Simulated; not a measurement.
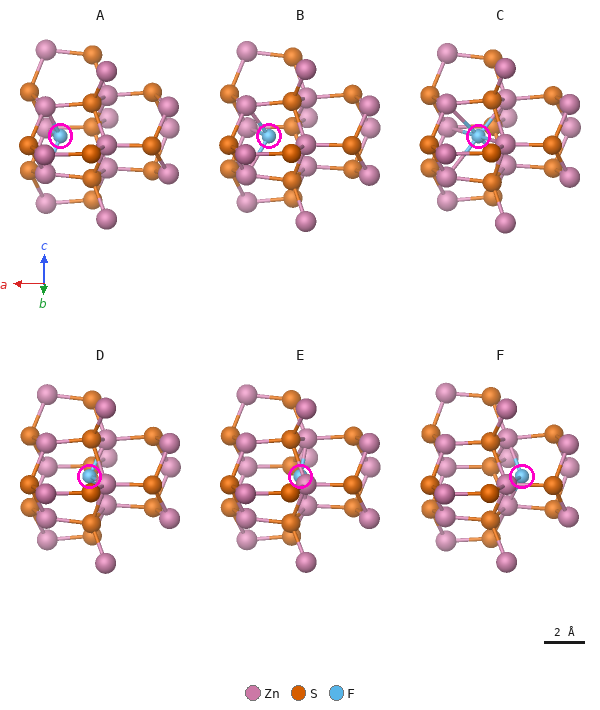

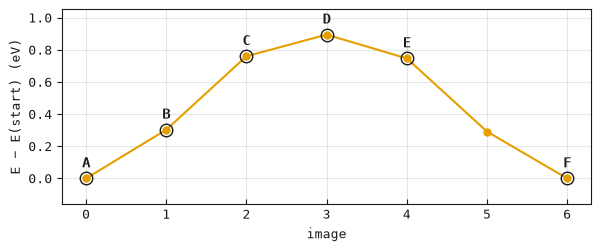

A nudged-elastic-band calculation for a defect cell of composition Zn$_{6}$S$_{6}$F (cell charge −1) (13 atoms in the cell). Images are numbered from 0 (start) to 6 (end). Frames A to F are images 0, 1, 2, 3, 4, 6. A ball-and-stick model of the atoms within 5.2 Å of the middle of the path, seen from a free direction. The moving atom is ringed, with any periodic copies. Bonds to atoms that aren't drawn are left out.

Computed with DFT PBE, scalar-relativistic, plane waves, PAW.

Input file:
```yaml
crystal:
  lattice:
    - [0.0, 0.0, -6.3046430618]
    - [-1.0e-10, -6.6581192431, 0.0]
    - [-5.7661004059, 3.3290596216, 0.0]
  atoms:
    - { symbol: Zn, position: [0.9996586728, 0.3038297043, 0.3038303779] }
    - { symbol: Zn, position: [0.9996833837, -2.65425e-05, 0.6961320251] }
    - { symbol: Zn, position: [0.9996831449, 0.6961312597, -2.57145e-05] }
    - { symbol: Zn, position: [0.4997838308, 0.3293172512, 1.12513e-05] }
    - { symbol: Zn, position: [0.4997832691, 1.12199e-05, 0.3293173645] }
    - { symbol: Zn, position: [0.49979963, 0.670710187, 0.6707101506] }
    - { symbol: S, position: [0.6213136482, 0.3417519925, 0.3417519706] }
    - { symbol: S, position: [0.6213185289, 1.72895e-05, 0.6582657022] }
    - { symbol: S, position: [0.6213181991, 0.6582657503, 1.72715e-05] }
    - { symbol: S, position: [0.1332582708, 0.35629037, -1.12513e-05] }
    - { symbol: S, position: [0.133258305, -1.12199e-05, 0.3562916954] }
    - { symbol: S, position: [0.1332781617, 0.6436707753, 0.6436708201] }
    - { symbol: F, position: [0.8795236078, -2.2622e-05, -2.19143e-05] }
total_charge: -1
basis:
  ecutwfc: 420
  xc_grid: 2
kpoints:
  mp_grid: { grid: [2, 2, 2], shift: [0.0, 0.0, 0.0] }
hamiltonian:
  xc: pbe
scf:
  occupations: { method: gaussian, width: 0.02 }
output:
  forces: true
neb:
  images: 5
  f_tol: 0.05
  max_iterations: 70
  order_check: false
  final_atoms:
    - { symbol: Zn, position: [0.9997838308, 0.3293059999, 0.3293172512] }
    - { symbol: Zn, position: [0.99979963, 3.64e-08, 0.670710187] }
    - { symbol: Zn, position: [0.9997832691, 0.6706938554, 1.12199e-05] }
    - { symbol: Zn, position: [0.4996833837, 0.3038414324, -2.65425e-05] }
    - { symbol: Zn, position: [0.4996586728, -6.736e-07, 0.3038297043] }
    - { symbol: Zn, position: [0.4996831449, 0.6961569743, 0.6961312597] }
    - { symbol: S, position: [0.6332582708, 0.3563016214, 0.35629037] }
    - { symbol: S, position: [0.6332781617, -4.48e-08, 0.6436707753] }
    - { symbol: S, position: [0.633258305, 0.6436970847, -1.12199e-05] }
    - { symbol: S, position: [0.1213185289, 0.3417515873, 1.72895e-05] }
    - { symbol: S, position: [0.1213136482, 2.19e-08, 0.3417519925] }
    - { symbol: S, position: [0.1213181991, 0.6582484788, 0.6582657503] }
    - { symbol: F, position: [0.3795236078, -7.077e-07, -2.2622e-05] }
```

Run as
```bash
dft run input.yaml --threads 4 --pin off --max-ram 10240MiB --backend cpu --events-out ev --progress --plain --runs-dir out
```

Describe the mechanism and the energy profile.

Answer. The F atom travels furthest, 3.15 Å from end to end, along −a, on a straight line. At the highest image its nearest neighbour (Zn) is 2.15 Å away, against 2.16 Å at the start, and the surrounding atoms stand up to 0.23 Å off the mean of their end positions. The barrier is about 0.90 eV in both directions, with image 3 at the top; the ends have the same energy. The band converged in 4 iterations. The largest component of the band force went from 2.3 to 0.041 eV/Å. The climbing image converged on the top of the path. Its curvatures weren't checked.

Limits of the set-up: the periodic images lie only 6.3 Å apart, so the values are limited by the cell's size; the cell is charged, on a uniform background, and energies carry no finite-size correction.

The PBE path search behind this (13 atoms in its input) took 83 s of wall time on 4 threads of Intel Xeon Platinum 8259CL (Skylake/Cascade Lake), with a peak memory of 1.2 GiB. The host was shared, and the program was a development build.
